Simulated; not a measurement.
## Single-point calculation of Pt

System: Pt (P6₃/mmc, 2 atoms in the cell).
Method: DFT, PBE, PAW with the program's default frozen-core files, scalar-relativistic, spin-polarised.

The structure derives from a Materials Project entry. It belongs to a series of runs on one base structure; here: free moments from the typed start, PAW files.

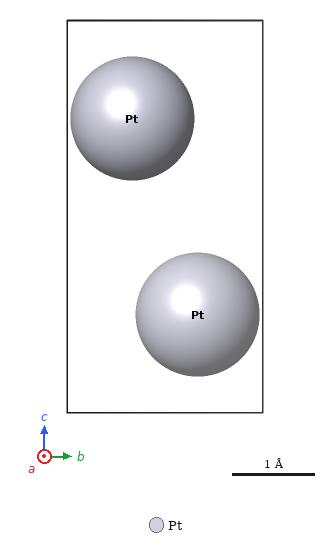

The structure (spheres-only view of the cell of the calculation, along the a axis).

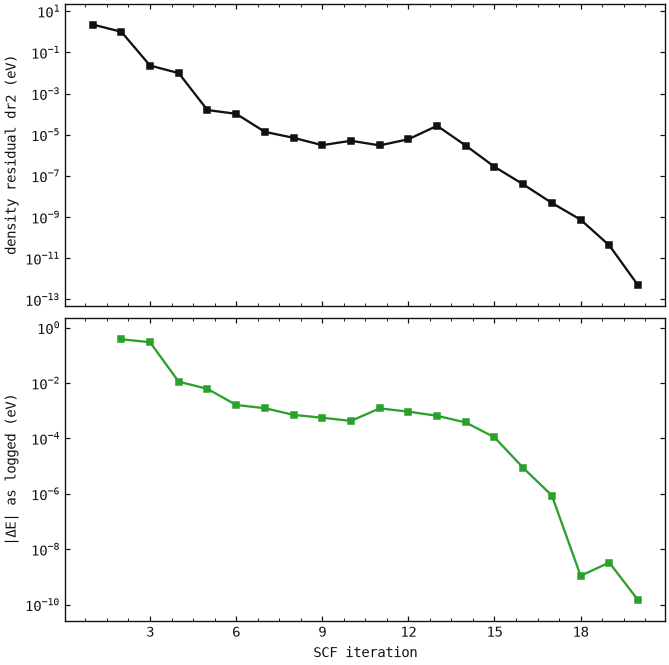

Convergence of the self-consistent field: density residual dr2 and size of the energy change against the SCF iteration. The residual comes down, with one marked jump up, by a factor of about 5, at step 13.

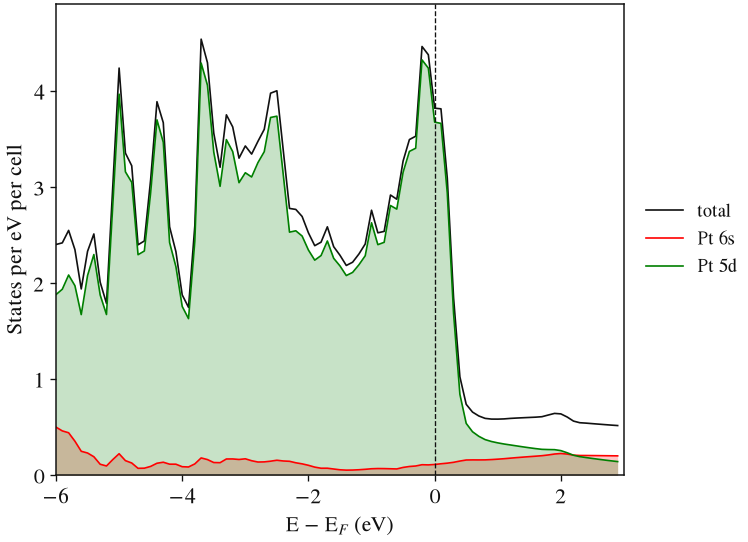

Density of states (projected on Löwdin-orthogonalised atomic shells), with energies from the Fermi level. There are states at the Fermi level: a metal at this level of theory.

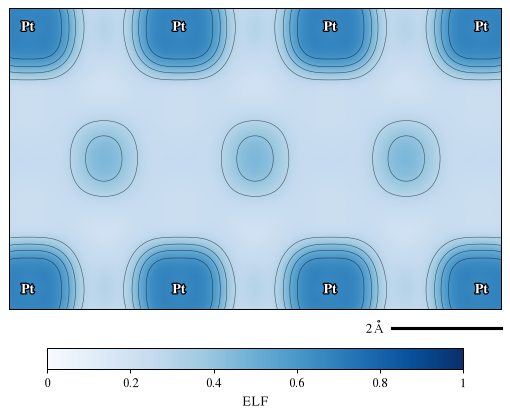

Electron localisation function on the (100) plane of the conventional cell. Atoms in the plane: Pt. Pt–Pt (2.76 Å): the ELF is about 0.30 at the midpoint (no localised pair between them). The strong features right at Pt lie inside the PAW spheres (semicore, d or f shells) and say nothing about bonding. In a PAW calculation such maps are meaningful between the atoms, not at the nuclei.

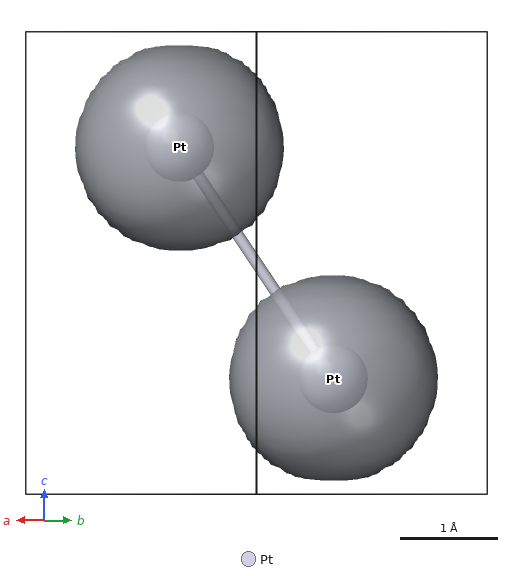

Isosurface of the valence charge density (pseudo) at 0.6 e/Å³ (grey), seen along [110]. Sticks mark near contacts. The outline is the cell set on symmetry axes. At this value the density breaks into separate islands; it holds about 80 % of the electrons treated as valence (semicore included). It is pinched off along the Pt–Pt (2.76 Å) and Pt–Pt (2.88 Å) contacts. On the grid the lowest density along these lines, outside the cores, is 0.39 e/Å³ (Pt–Pt, 2.76 Å) and 0.31 e/Å³ (Pt–Pt, 2.88 Å).

The input and output of the run follow.

Input file
```yaml
crystal:
  lattice:
    - [2.7606656158, 0.0, 0.0]
    - [-1.3803328079, 2.3908065546, 0.0]
    - [0.0, 0.0, 4.792134]
  atoms:
    - { symbol: Pt, position: [0.6666666667, 0.3333333333, 0.75], spin: 0.6 }
    - { symbol: Pt, position: [0.3333333333, 0.6666666667, 0.25], spin: 0.6 }
magnetization:
  spin_polarized: true
kpoints:
  mp_grid: { grid: [12, 12, 6] }
scf:
  occupations: { method: fermi_dirac, width: 0.03 }
  lower_state_search: "off"
hamiltonian:
  xc: pbe
  pseudopotentials: { kind: paw }
output:
  forces: true
  stress: true
  eigenvalues: true
  populations: true
  dos: { projected: true, de: 0.1, e_range: [-8, 5] }
  write_density: true
  write_potential: true
  elf: true
  volumetric_format: npy
```

Run as:
```bash
dft run input.yaml --threads 1 --pin off --max-ram 3072MiB --backend cpu --events-out ev --progress --plain --runs-dir out
```

Log
```
Engine: dft, aarch64-unknown-linux-gnu
Pseudopotentials: kind: paw
Pseudopotential: Pt, paw, valence charge 18, recommended cutoff 420 eV (normal), Pt.paw
Functional definition: PBE
  parameter kappa = 0.804
  parameter beta = 0.06672455060314922
  exchange = pbe_x(kappa = kappa, mu = beta*pi^2/3)
  correlation = pbe_c(beta = beta)
Crystal: 2 atoms, lattice volume = 31.629 Å³
Basis set: ecut = 420 eV, 623 PW (Γ), exchange–correlation on 40×40×72 points (8 copies of the dense FFT grid, shifted against one another)
Bands: 23, of which v1, the nominal top of the filled ones, is band 18 counted from 1 (17 counted from 0)
Symmetry: 24 space group operations
Space group: P63/mmc (ITA 194), of the structure as read, at distance tolerance 3.2e-5 Å
Magnetic group: BNS 194.263 (UNI 1493), of the structure as read, at distance tolerance 3.2e-5 Å
k-points: 76 of 864
Non-local potential: Pt, projectors of the file, l = 0: 3, l = 1: 2, l = 2: 2, l = 3: 1
PAW form: soft (Blöchl's): semilocal exchange-correlation on the pseudo side does not see the compensation charge
PAW one-centre angular grid: Pt, 590 points (default); XC on 64 Gauss nodes
Initial density: superposition of atomic densities (chi_scale 0.1, normalization cell)
Starting moments: Σ|m| = 1.2 μB on 2 of 2 sites
Initial wavefunctions: pseudopotential atomic-orbital guess
Functional: x = pbe(κ = 0.804, μ = 0.2195149727645171), c = pbe(β = 0.06672455060314922)
SCF iter   1: F=—  HF=-25046.561604 eV  |F-HF|=—  |Δ(HF+E_count)|=         —  Δρ=5.70e-2 (↑5.70e-2 ↓3.52e-2)  dr2=2.25e0  dr2_m=1.21e-1  M=0.611 μB ∫|m|=0.617 μB  β_m=0.30  ethr=3.10e-3  ⟨swp⟩=4.9  Hψ=13430  notcnv=0
preconditioner: auto → Kerker (q_TF=auto, 2.788 Å⁻¹)  [metal: Δε(μ)=0.002 eV  Ē_g=10.279 eV  σ=0.030 eV  W_gap=0.02  n_scr=10 (ndim 8)  ℏωp=29.5 eV  f_vac=0.000  D(μ)=3.78/eV (n_scr^D=42)]
spin=Collinear: Kerker preconditioning applied to the charge; magnetization (m = ρ↑ − ρ↓) channel mixes plain (no charge-response kernel on spin).
SCF iter   2: F=—  HF=-25046.184945 eV  |F-HF|=—  |Δ(HF+E_count)|=   3.77e-1  Δρ=3.89e-2 (↑3.89e-2 ↓2.45e-2)  dr2=1.00e0  dr2_m=6.57e-2  M=0.579 μB ∫|m|=0.588 μB  β_m=0.30  ethr=3.10e-3  ⟨swp⟩=2.0  Hψ=5309  notcnv=0  defer=58
SCF iter   3: F=—  HF=-25045.888219 eV  |F-HF|=—  |Δ(HF+E_count)|=   2.97e-1  Δρ=1.49e-2 (↑8.36e-3 ↓1.49e-2)  dr2=2.29e-2  dr2_m=2.88e-2  M=0.598 μB ∫|m|=0.606 μB  β_m=0.30  ethr=2.78e-3  ⟨swp⟩=2.0  Hψ=5568  notcnv=0  defer=58
SCF iter   4: F=—  HF=-25045.899322 eV  |F-HF|=—  |Δ(HF+E_count)|=   1.11e-2  Δρ=1.05e-2 (↑7.25e-3 ↓1.05e-2)  dr2=9.82e-3  dr2_m=1.80e-2  M=0.564 μB ∫|m|=0.574 μB  β_m=0.30  ethr=6.36e-5  ⟨swp⟩=2.0  Hψ=5200  notcnv=0  defer=60
SCF iter   5: F=—  HF=-25045.905463 eV  |F-HF|=—  |Δ(HF+E_count)|=   6.14e-3  Δρ=6.26e-3 (↑6.26e-3 ↓6.26e-3)  dr2=1.58e-4  dr2_m=1.12e-2  M=0.537 μB ∫|m|=0.549 μB  β_m=0.30  ethr=2.73e-5  ⟨swp⟩=2.5  Hψ=5851  notcnv=0  defer=60
SCF iter   6: F=—  HF=-25045.907070 eV  |F-HF|=—  |Δ(HF+E_count)|=   1.61e-3  Δρ=5.21e-3 (↑5.21e-3 ↓5.00e-3)  dr2=1.04e-4  dr2_m=7.51e-3  M=0.511 μB ∫|m|=0.523 μB  β_m=0.30  ethr=4.38e-7  ⟨swp⟩=2.1  Hψ=5355  notcnv=0  defer=60
SCF iter   7: F=—  HF=-25045.908295 eV  |F-HF|=—  |Δ(HF+E_count)|=   1.23e-3  Δρ=4.22e-3 (↑4.22e-3 ↓4.22e-3)  dr2=1.38e-5  dr2_m=5.15e-3  M=0.488 μB ∫|m|=0.500 μB  β_m=0.30  ethr=2.89e-7  ⟨swp⟩=2.0  Hψ=5971  notcnv=0  defer=60
SCF iter   8: F=—  HF=-25045.909000 eV  |F-HF|=—  |Δ(HF+E_count)|=   7.05e-4  Δρ=3.57e-3 (↑3.57e-3 ↓3.57e-3)  dr2=7.07e-6  dr2_m=3.68e-3  M=0.467 μB ∫|m|=0.479 μB  β_m=0.30  ethr=3.83e-8  ⟨swp⟩=2.0  Hψ=5592  notcnv=0  defer=60
SCF iter   9: F=—  HF=-25045.909557 eV  |F-HF|=—  |Δ(HF+E_count)|=   5.57e-4  Δρ=3.07e-3 (↑3.07e-3 ↓3.06e-3)  dr2=3.12e-6  dr2_m=2.72e-3  M=0.447 μB ∫|m|=0.460 μB  β_m=0.30  ethr=1.96e-8  ⟨swp⟩=2.0  Hψ=6201  notcnv=0  defer=60
Mixer restart at iter 9: flushing history
spin-set hold released at iteration 9 (site moments contracting): the magnetisation degrees of freedom join the quasi-Newton model from the next iteration; the mixer history was flushed
SCF iter  10: F=—  HF=-25045.909984 eV  |F-HF|=—  |Δ(HF+E_count)|=   4.27e-4  Δρ=2.69e-3 (↑2.69e-3 ↓2.68e-3)  dr2=5.10e-6  dr2_m=2.08e-3  M=0.429 μB ∫|m|=0.442 μB  β_m=0.34  ethr=8.68e-9  ⟨swp⟩=2.0  Hψ=4989  notcnv=0  defer=60
SCF iter  11: F=—  HF=-25045.911194 eV  |F-HF|=—  |Δ(HF+E_count)|=   1.21e-3  Δρ=1.70e-3 (↑1.70e-3 ↓1.68e-3)  dr2=3.04e-6  dr2_m=8.27e-4  M=0.361 μB ∫|m|=0.371 μB  β_m=0.43  ethr=8.68e-9  ⟨swp⟩=3.2  Hψ=7340  notcnv=0  defer=60
SCF iter  12: F=—  HF=-25045.912118 eV  |F-HF|=—  |Δ(HF+E_count)|=   9.24e-4  Δρ=9.61e-4 (↑9.61e-4 ↓9.42e-4)  dr2=6.03e-6  dr2_m=2.56e-4  M=0.275 μB ∫|m|=0.283 μB  β_m=0.40  ethr=8.44e-9  ⟨swp⟩=3.1  Hψ=7504  notcnv=0  defer=60
SCF iter  13: F=—  HF=-25045.912772 eV  |F-HF|=—  |Δ(HF+E_count)|=   6.54e-4  Δρ=7.11e-4 (↑7.11e-4 ↓6.41e-4)  dr2=2.72e-5  dr2_m=1.07e-4  M=0.179 μB ∫|m|=0.185 μB  β_m=0.96  ethr=8.44e-9  ⟨swp⟩=3.1  Hψ=7845  notcnv=0  defer=60
SCF iter  14: F=—  HF=-25045.913147 eV  |F-HF|=—  |Δ(HF+E_count)|=   3.75e-4  Δρ=3.20e-4 (↑3.20e-4 ↓3.18e-4)  dr2=2.97e-6  dr2_m=2.70e-5  M=0.092 μB ∫|m|=0.094 μB  β_m=0.98  ethr=8.44e-9  ⟨swp⟩=3.1  Hψ=8357  notcnv=0  defer=60
SCF iter  15: F=—  HF=-25045.913256 eV  |F-HF|=—  |Δ(HF+E_count)|=   1.09e-4  Δρ=1.06e-4 (↑1.06e-4 ↓1.01e-4)  dr2=2.77e-7  dr2_m=2.75e-6  M=0.026 μB ∫|m|=0.027 μB  β_m=0.99  ethr=8.25e-9  ⟨swp⟩=3.2  Hψ=7735  notcnv=0  defer=60
SCF iter  16: F=—  HF=-25045.913265 eV  |F-HF|=—  |Δ(HF+E_count)|=   8.64e-6  Δρ=3.40e-5 (↑3.40e-5 ↓2.99e-5)  dr2=3.90e-8  dr2_m=2.52e-7  M=0.008 μB ∫|m|=0.008 μB  β_m=0.99  ethr=2.78e-10  ⟨swp⟩=11.0  Hψ=24963  notcnv=0
iter 17 did not close the SCF: its close was put off for a magnetic moment that had not settled (scf_convergence_deferred on its scf_iter line)
SCF iter  17: F=-25045.913266 eV  HF=-25045.913266 eV  |F-HF|=1.35e-10  |Δ(HF+E_count)|=   8.64e-7  Δρ=5.77e-6 (↑5.77e-6 ↓3.72e-6)  dr2=4.85e-9  dr2_m=2.36e-9  M=0.000 μB ∫|m|=0.000 μB  β_m=1.00  ethr=1.08e-10  ⟨swp⟩=8.6  Hψ=22521  notcnv=0
iter 18 did not close the SCF: its close was put off for a magnetic moment that had not settled (scf_convergence_deferred on its scf_iter line)
SCF iter  18: F=-25045.913266 eV  HF=-25045.913266 eV  |F-HF|=1.24e-10  |Δ(HF+E_count)|=   1.10e-9  Δρ=2.69e-6 (↑2.69e-6 ↓2.38e-6)  dr2=7.49e-10  dr2_m=1.05e-9  M=-0.001 μB ∫|m|=0.001 μB  β_m=1.00  ethr=1.35e-11  ⟨swp⟩=4.2  Hψ=17532  notcnv=0
iter 19 did not close the SCF: its close was put off for a magnetic moment that had not settled (scf_convergence_deferred on its scf_iter line)
SCF iter  19: F=-25045.913266 eV  HF=-25045.913266 eV  |F-HF|=1.09e-11  |Δ(HF+E_count)|=   3.29e-9  Δρ=6.10e-7 (↑6.10e-7 ↓5.32e-7)  dr2=4.24e-11  dr2_m=5.36e-11  M=-0.000 μB ∫|m|=0.000 μB  β_m=1.00  ethr=2.08e-12  ⟨swp⟩=4.0  Hψ=17348  notcnv=0
SCF iter  20: F=-25045.913266 eV  HF=-25045.913266 eV  |F-HF|=1.46e-11  |Δ(HF+E_count)|=  1.46e-10  Δρ=6.62e-8 (↑6.62e-8 ↓5.76e-8)  dr2=4.90e-13  dr2_m=7.08e-13  M=-0.000 μB ∫|m|=0.000 μB  ethr=1.00e-12  ⟨swp⟩=3.8  Hψ=15279  notcnv=0
WARN: the starting moments were not kept: the SCF closed with an absolute magnetisation of 1.3e-5 μB, where they sum to 1.2 μB in size (2 sites). That is at most 0.1 of that sum. Measured as dr2_m measures the in/out step, that magnetisation stands 4.4e-11 eV from none, at or under the dr2_threshold of 1.0e-7 eV: it is no larger than a step whose dr2_m would equal this threshold. The system may hold no moment; this SCF shows only that its start led to no more than that. To try another start: raise the starting moments (crystal.atoms[].spin, magnetization.per_species, magnetization.initial_magnetization, or on a non-collinear deck that types none of these the spinor_matrix: blocks that start its atoms; where the total moment is fixed, keep their sum and leave initial_magnetization as it is; typed ones take the place of any that the run laid by itself, positive ones on a crystal's lanthanoids without a Hubbard term where scf.initial_density.shell_occupations: [] is typed) or, if the notice of its spin-set hold's release reads "site moments contracting" or "site moments show no strong build", lengthen the hold (scf.mixing.spin_hold: { on: { confirm: 4 } }). Each may lead to a state that holds a moment. A second SCF, from the converged charge density, with the starting moments and any scf.initial_density.shell_occupations laid on it anew, would have followed, and was not run: the deck does not ask for one (magnetization.retry_lost_moments is false, the default). To let it run, set magnetization.retry_lost_moments: true and run the deck again, where that key's refused combinations let it; where memory then withholds it, that run's warning says so.
SCF 1 converged in 20 iterations: F = -25045.913266 eV  dr2 = 4.90e-13
  greatest PAW one-centre occupation: 1.000 electrons in one spin orbital (limit 2), on the Pt atom at site 1 (counted from 0), in its partial waves of l = 0
SCF converged after 20 iterations
Magnetization: -0.0000 μB (18.0000 up, 18.0000 down)
Absolute magnetization: 0.0000 μB (∫|ρ↑−ρ↓|, with the PAW one-centre terms)
Spin contamination: 0.0000 ħ² per cell (⟨S²⟩ above its minimum at these occupations)
Per-site moments (μB) at R_I (Å): [(-6.36217405783062e-6, 1.1387745665086855), (-6.362174057678651e-6, 1.1387745665086855)]
Free energy (F): -25045.913266 eV
Harris-Foulkes:  -25045.913266 eV  (|F-HF|=1.46e-11)
Internal energy: -25045.899441 eV  (E = F + TS)
E sigma→0 (E₀):  -25045.906353 eV
Entropy (-TS):   -0.013825 eV (-6.913 meV/atom)
Fermi energy:    21.919038 eV
--- Per-component energies (eV) ---
  E_band       = -300.381013
  E_kinetic    = 1273.748442
  E_local      = -3054.057523  (includes V_loc(G=0)·N_el)
  E_nonlocal   = 399.764837
  E_hartree    = 1130.848374
  E_xc         = -522.977523
  E_vxc        = -604.892790  (∫ρ·V_xc dr)
  E_paw        = -18907.835669  (= ΣΔE_a)
  E_vpaw       = -576.641136  (= ΣTr[D̂ρ^β])
  E_aug_tail   = 0.000401  (compensation charges beyond the density's cutoff)
  E_ewald      = -5365.390779
  E_smearing   = -0.013825  (= −TS)
  E_closure    = 0.000000  (closes the sum)
  Σ components = -25045.913266   (vs F -25045.913266, Δ=0.00e0)
--- Forces (eV/Å), atoms counted from 1 ---
  atom   1  Pt     0.00000000     0.00000000    -0.00000000
  atom   2  Pt    -0.00000000    -0.00000000     0.00000000
  max |Σ_I F_I| component: 0.00e0 eV/Å
--- Stress (GPa, compression-positive) ---
       -0.782065      -0.000000      -0.000000
        0.000000      -0.782065      -0.000000
       -0.000000      -0.000000      -0.922011
  P = ⅓ Tr σ = -0.8287 GPa (-8.287 kbar)
--- Band table (eV; the first three rows and the last of 152) ---
  k-point 0 ↑: bands = ["-76.3658", "-76.3468", "-30.6489", "-30.4582", "-30.4582", "-30.4185", "-30.4185", "-30.3215", "12.2468", "14.8846", "17.9989", "18.5216", "18.5216", "18.8856", "18.8856", "20.1377", "20.1377", "21.2123", "21.7133", "21.7133", "26.6109", "37.0346", "37.6021"]
  k-point 1 ↑: bands = ["-76.3645", "-76.3481", "-30.6273", "-30.4556", "-30.4556", "-30.4212", "-30.4212", "-30.3438", "12.4819", "14.8457", "17.9432", "18.4908", "18.4908", "18.8194", "18.8194", "20.2286", "20.3058", "20.3058", "21.6632", "21.6632", "28.0399", "36.3899", "38.2864"]
  k-point 2 ↑: bands = ["-76.3611", "-76.3516", "-30.5682", "-30.4483", "-30.4483", "-30.4284", "-30.4284", "-30.4045", "13.1312", "14.6136", "17.8542", "18.4672", "18.4672", "18.6685", "18.6685", "18.7763", "20.7022", "20.7022", "21.4815", "21.4815", "30.8727", "35.6551", "37.8813"]
  k-point 75 ↓: bands = ["-76.3296", "-76.3296", "-30.7288", "-30.7288", "-30.7033", "-30.7033", "-30.4065", "-30.4065", "16.8720", "16.8720", "17.4648", "17.4648", "18.2938", "18.2938", "19.5409", "19.5409", "21.7634", "21.7634", "28.4921", "28.4921", "28.5323", "28.5323", "30.7167"]
--- Löwdin populations: 2 sites ---
  site symbol       q [e]    m [muB]
     0     Pt     17.8553    -0.0000
     1     Pt     17.8553    -0.0000
  spilling = 0.008041 (of n_electrons = 36.000000)
```

File populations.tsv
```
# site	symbol	l	j	q_up	q_dn
# orbitals = lowdin
# n_electrons = 36.000000
# spilling = 0.008041
0	Pt	0_5S	-	0.993046	0.993046
0	Pt	0_6S	-	0.479046	0.479046
0	Pt	1_5P	-	2.998836	2.998836
0	Pt	2_5D	-	4.456701	4.456707
1	Pt	0_5S	-	0.993046	0.993046
1	Pt	0_6S	-	0.479046	0.479046
1	Pt	1_5P	-	2.998836	2.998836
1	Pt	2_5D	-	4.456701	4.456707
```

File v_z.tsv
```
# z_ang	v_es[eV]	v_tot_up[eV]	v_tot_dn[eV]
# format = dft-planar-average/11
# xc	pbe
# density_cutoff_ev	1680
# datasets	Pt=:simpson_from_first_knot:soft
# lattice	2.760665616	0.000000000	0.000000000
# lattice	-1.380332808	2.390806555	0.000000000
# lattice	0.000000000	0.000000000	4.792134000
# sites	2
# site	78	1.380332808	0.796935518	3.594100500
# site	78	0.000000000	1.593871036	1.198033500
0.000000	2.262748e1	1.247279e1	1.247279e1
0.133115	2.219250e1	1.186161e1	1.186161e1
0.266230	2.066420e1	9.789084e0	9.789083e0
0.399344	1.766906e1	5.883767e0	5.883765e0
0.532459	1.342432e1	4.534935e-1	4.534912e-1
0.665574	8.689094e0	-5.572422e0	-5.572424e0
0.798689	4.224756e0	-1.122239e1	-1.122239e1
0.931804	5.898212e-1	-1.576619e1	-1.576619e1
1.064919	-1.803701e0	-1.871081e1	-1.871081e1
1.198033	-2.643123e0	-1.973077e1	-1.973077e1
1.331148	-1.803701e0	-1.871081e1	-1.871081e1
1.464263	5.898212e-1	-1.576619e1	-1.576619e1
1.597378	4.224756e0	-1.122239e1	-1.122239e1
1.730493	8.689094e0	-5.572422e0	-5.572424e0
1.863608	1.342432e1	4.534935e-1	4.534912e-1
1.996722	1.766906e1	5.883767e0	5.883765e0
2.129837	2.066420e1	9.789084e0	9.789083e0
2.262952	2.219250e1	1.186161e1	1.186161e1
2.396067	2.262748e1	1.247279e1	1.247279e1
2.529182	2.219250e1	1.186161e1	1.186161e1
2.662297	2.066420e1	9.789084e0	9.789083e0
2.795412	1.766906e1	5.883767e0	5.883765e0
2.928526	1.342432e1	4.534935e-1	4.534912e-1
3.061641	8.689094e0	-5.572422e0	-5.572424e0
3.194756	4.224756e0	-1.122239e1	-1.122239e1
3.327871	5.898212e-1	-1.576619e1	-1.576619e1
3.460986	-1.803701e0	-1.871081e1	-1.871081e1
3.594100	-2.643123e0	-1.973077e1	-1.973077e1
3.727215	-1.803701e0	-1.871081e1	-1.871081e1
3.860330	5.898212e-1	-1.576619e1	-1.576619e1
3.993445	4.224756e0	-1.122239e1	-1.122239e1
4.126560	8.689094e0	-5.572422e0	-5.572424e0
4.259675	1.342432e1	4.534935e-1	4.534912e-1
4.392790	1.766906e1	5.883767e0	5.883765e0
4.525904	2.066420e1	9.789084e0	9.789083e0
4.659019	2.219250e1	1.186161e1	1.186161e1
```

Key numbers

| quantity | value |
| --- | --- |
| outcome | converged |
| space group (tolerance 0.01 Å) | P6₃/mmc (194) |
| electrons treated | 36 |
| free energy | −25045.9133 eV |
| Fermi energy | 21.919 eV |
| net moment of the cell | 0.00 μB |
| integrated absolute moment | 0.00 μB |
| pressure | −0.83 GPa |
| electronic character | metal |
| largest force (length of the vector) | under 0.001 eV/Å |
| hardware | 1 thread of Arm Neoverse V1, 24 GiB of memory available, shared host |
| wall time | 17 s |
| peak memory | 0.34 GiB |

Remarks

Warnings of the run: starting moments were lost or changed. Spin–orbit coupling is left out, which matters for Pt.
